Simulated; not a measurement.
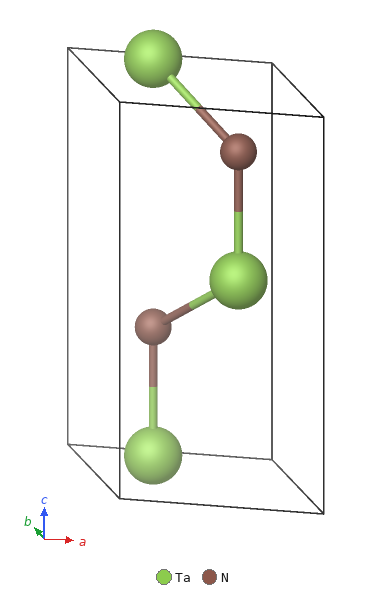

We look at a ball-and-stick model of the crystal slightly off an axis. The conventional unit cell is drawn as a box. Cell: a = 3.15 Å, b = 3.15 Å, c = 6.10 Å, α = 90.00°, β = 90.00°, γ = 120.00°.

The model was built from a structure as deposited in the Crystallography Open Database. Earlier steps of the study may have refined or changed the cell and positions. It was run through an electronic-structure code as a DFT input.

### Describe the crystal.

Formula: TaN. Space group: P6_3mc (No. 186). Lattice: primitive hexagonal. It has 4 atoms to the cell (2 Ta, 2 N). Ta is surrounded by four N in a distorted tetrahedral arrangement at about 2.0 to 2.1 Å. Each N atom is coordinated by four Ta in a distorted tetrahedral arrangement at about 2.0 to 2.1 Å. Some metal-metal contacts may not be counted. The bonds build a three-dimensional framework.

Setup: DFT PBE, scalar-relativistic, plane waves, PAW; plane waves up to 420 eV, the zone sampled with 18×18×8 points, Gaussian smearing of 0.1 eV, no spin polarisation.

### Metal or not?

No gap: in this calculation bands cross the Fermi level.

### How are the electrons shared out in a Bader analysis?

Ta +1.65 e; N -1.65 e.

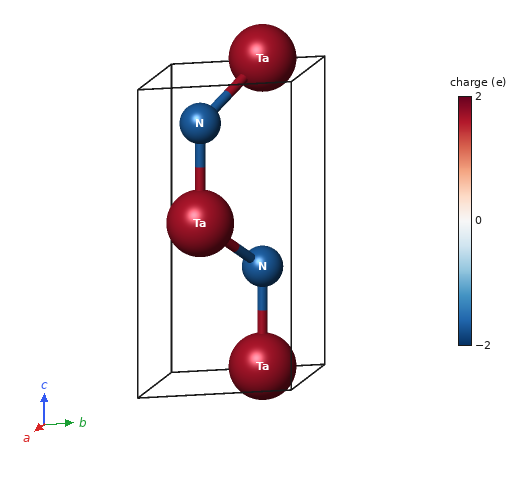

The atoms coloured by those charges. The run's cell of 4 atoms is drawn.

### Does the calculation find this structure at rest?

Yes. All forces vanish to within 0.01 eV/Å. The pressure is 0.0 GPa, close to zero.

Cost: a run of the PBE single point behind this (4 atoms in its input) took 55 s on one thread of AMD EPYC 9R45 (Zen 5), with a peak memory of 0.69 GiB. Launch command: `dft run input.yaml --threads 1 --pin off --max-ram 2560MiB --backend cpu --events-out ev --progress --plain --runs-dir out`. The host was shared, so the time is rough. The program was a development build.
